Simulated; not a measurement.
**SiO$_{2}$: a failed or faulty run and its cure**

System: SiO$_{2}$ (Imma, 12 atoms in the cell).
Method of the first run: DFT, scan0x, plane waves, PAW.

The structure derives from a Materials Project entry. Text and figures count atoms from 1; the logs count them from 0 in places.

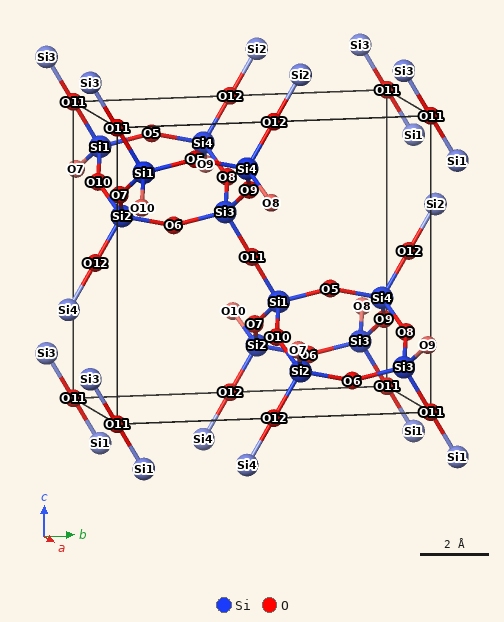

Fig. 1: The structure as given in the input (ball-and-stick view of the cell 2 times as large as that of the calculation, set on its symmetry axes, seen slightly off an axis; neighbours outside the cell are drawn fainter; atoms are numbered from 1 in the order of the input). An atom can appear more than once, as a periodic image.

**The input, the first run**
```yaml
crystal:
  lattice:
    - [-2.6432614759, 4.8252296224, 4.4717449537]
    - [2.6432614759, -4.8252296224, 4.4717449537]
    - [2.6432614759, 4.8252296224, -4.4717449537]
  atoms:
    - { symbol: Si, position: [0.9305125918, 0.8452085447, 0.0853040471] }
    - { symbol: Si, position: [0.7400955023, 0.1547914553, 0.5853040471] }
    - { symbol: Si, position: [0.0694874082, 0.1547914553, 0.9146959529] }
    - { symbol: Si, position: [0.2599044977, 0.8452085447, 0.4146959529] }
    - { symbol: O, position: [0.1332949919, 0.8832949919, 0.25] }
    - { symbol: O, position: [0.8667050081, 0.1167050081, 0.75] }
    - { symbol: O, position: [0.7934944961, 0.5, 0.7934944961] }
    - { symbol: O, position: [0.2065055039, 0.0, 0.7065055039] }
    - { symbol: O, position: [0.2065055039, 0.5, 0.2065055039] }
    - { symbol: O, position: [0.7934944961, 0.0, 0.2934944961] }
    - { symbol: O, position: [0.0, 0.0, 0.0] }
    - { symbol: O, position: [0.5, 0.0, 0.5] }
basis:
  ecutwfc: 420
kpoints:
  mp_grid: { grid: [6, 6, 6] }
hamiltonian:
  xc: scan0x
scf:
  occupations: { method: gaussian, width: 0.02 }
  max_iter: 80
output:
  forces: true
  eigenvalues: true
  stress: true
```

Command:
```bash
dft run input.yaml --threads 2 --pin off --max-ram 5120MiB --backend cpu --events-out ev --progress --plain --runs-dir out
```

Hardware: 2 threads of Arm Neoverse V2, 24 GiB of memory available, shared host.

**Output (the first run)**
```
Error: YAML parse error: error: line 24 column 7: hamiltonian.xc: unknown variant `scan0x`, expected one of `lda`, `lda-pw`, `pw92`, `pbe`, `pbesol`, `rpbe`, `revpbe`, `blyp`, `pbe0`, `revpbe0`, `b3lyp`, `b3lyp5`, `hse06`, `wpbeh`, `hiss`, `lc_wpbe`, `cam_b3lyp`, `hf`, `r2scan`, `r2scanh`, `r2scan0`, `r2scan50`
  --> <input>:24:7
   |
22 |   mp_grid: { grid: [6, 6, 6] }
23 | hamiltonian:
24 |   xc: scan0x
   |       ^ hamiltonian.xc: unknown variant `scan0x`, expected one of `lda`, `lda-pw`, `pw92`, `pbe`, `pbesol`, `rpbe`, `revpbe`, `blyp`, `pbe0`, `revpbe0`, `b3lyp`, `b3lyp5`, `hse06`, `wpbeh`, `hiss`, `lc_wpbe`, `cam_b3lyp`, `hf`, `r2scan`, `r2scanh`, `r2scan0`, `r2scan50`
25 | scf:
26 |   occupations: { method: gaussian, width: 0.02 }
   |
```

> What should be changed in this input?

A setting was made wrong on purpose: an unknown functional (`hamiltonian.xc`). The program refused the input: “YAML parse error: error: line 24 column 7: hamiltonian.xc: unknown variant `scan0x`, expected one of `lda`, `lda-pw`, `pw92`, `pbe`, `pbesol`, `rpbe`, `revpbe`, `blyp`, `pbe0`, `revpbe0`, `b3lyp`, `b3lyp5`, `hse06`, `wpbeh`, `hiss`, `lc_wpbe`, `cam_b3lyp`, `hf`, `r2scan`, `r2scanh`, `r2scan0`, `r2scan50` …”

A run of the same system that converges differs from this input as follows (lines with − go, lines with + come):
```diff
-  xc: scan0x
+  xc: pbe
-  max_iter: 80
```

**Output, shortened to warnings, some set-up lines, iterations and results (the second run)**
```
Basis set: ecut = 420 eV, 4455 PW (Γ), exchange–correlation on 96×96×96 points (8 copies of the dense FFT grid, shifted against one another)
Symmetry: 8 space group operations
k-points: 46 of 216
Initial density: superposition of atomic densities (neutral atoms: chi_scale 0, normalization atom), corrected by the library's trained network
[...]
SCF iter   1: F=—  HF=-7096.281194 eV  |F-HF|=—  |Δ(HF+E_count)|=         —  Δρ=1.70e-3  dr2=6.47e-3  ethr=1.77e-3  ⟨swp⟩=8.0  Hψ=10964  notcnv=0  defer=36
SCF iter   2: F=—  HF=-7096.282939 eV  |F-HF|=—  |Δ(HF+E_count)|=   1.74e-3  Δρ=6.31e-4  dr2=6.91e-4  ethr=1.01e-5  ⟨swp⟩=3.3  Hψ=4030  notcnv=0  defer=280
SCF iter   3: F=—  HF=-7096.283640 eV  |F-HF|=—  |Δ(HF+E_count)|=   7.02e-4  Δρ=2.62e-4  dr2=1.69e-4  ethr=1.08e-6  ⟨swp⟩=2.0  Hψ=3052  notcnv=0  defer=142
SCF iter   4: F=—  HF=-7096.283735 eV  |F-HF|=—  |Δ(HF+E_count)|=   9.50e-5  Δρ=7.68e-5  dr2=1.05e-5  ethr=2.64e-7  ⟨swp⟩=2.1  Hψ=3042  notcnv=0  defer=142
SCF iter   5: F=—  HF=-7096.283468 eV  |F-HF|=—  |Δ(HF+E_count)|=   2.67e-4  Δρ=3.33e-5  dr2=1.52e-6  ethr=1.65e-8  ⟨swp⟩=2.1  Hψ=3094  notcnv=0  defer=142
SCF iter   6: F=-7096.283468 eV  HF=-7096.283468 eV  |F-HF|=4.09e-8  |Δ(HF+E_count)|=   1.06e-8  Δρ=5.68e-6  dr2=4.36e-8  ethr=1.56e-10  ⟨swp⟩=10.4  Hψ=10088  notcnv=0
SCF 1 converged in 6 iterations: F = -7096.283468 eV  dr2 = 4.36e-8
SCF converged after 6 iterations
Free energy (F): -7096.283468 eV
Harris-Foulkes:  -7096.283468 eV  (|F-HF|=4.09e-8)
Internal energy: -7096.283468 eV  (E = F + TS)
E sigma→0 (E₀):  -7096.283468 eV
Fermi energy:    2.025838 eV
--- Per-component energies (eV) ---
  E_band       = -490.732513
  E_kinetic    = 1606.355417
  E_local      = -6078.653851  (includes V_loc(G=0)·N_el)
  E_nonlocal   = 479.287864
  E_hartree    = 2377.283128
  E_xc         = -815.059744
  E_vxc        = -945.798383  (∫ρ·V_xc dr)
  E_paw        = -3325.091550  (= ΣΔE_a)
  E_vpaw       = -306.516111  (= ΣTr[D̂ρ^β])
  E_aug_tail   = 0.020820  (compensation charges beyond the density's cutoff)
  E_ewald      = -1340.425552
  E_smearing   = -0.000000  (= −TS)
  E_closure    = -0.000000  (closes the sum)
  Σ components = -7096.283468   (vs F -7096.283468, Δ=0.00e0)
--- Forces (eV/Å), atoms counted from 1 ---
  atom   1  Si     0.00000000     0.00139268     0.00091950
  atom   2  Si     0.00000000     0.00139268    -0.00091950
  atom   3  Si     0.00000000    -0.00139268    -0.00091950
  atom   4  Si     0.00000000    -0.00139268     0.00091950
  atom   5  O      0.00000000     0.00000000    -0.00020261
  atom   6  O      0.00000000     0.00000000     0.00020261
  atom   7  O      0.00000000     0.00030140     0.00000000
  atom   8  O      0.00000000    -0.00030140     0.00000000
  atom   9  O      0.00000000    -0.00030140     0.00000000
  atom  10  O      0.00000000     0.00030140     0.00000000
  atom  11  O      0.00000000     0.00000000     0.00000000
  atom  12  O      0.00000000     0.00000000     0.00000000
  max |Σ_I F_I| component: 7.05e-19 eV/Å
--- Stress (GPa, compression-positive) ---
        0.007333       0.000000       0.000000
        0.000000       0.025220       0.000000
        0.000000       0.000000       0.000817
  P = ⅓ Tr σ = 0.0111 GPa (0.111 kbar)
```

**The two runs side by side**

| quantity | the first run | the second run |
| --- | --- | --- |
| outcome | refused | converged |
| free energy per atom (eV) | – | −591.3570 |
| gap on the mesh (eV) | – | 5.39 |
| pressure (GPa) | – | 0.01 |
| volume per atom (Å³) | – | 19.01 |
| largest force (eV/Å) | – | 0.002 |
| SCF iterations | – | 6 |
| irreducible k-points | – | 46 |
| plane waves at Γ | – | 4455 |
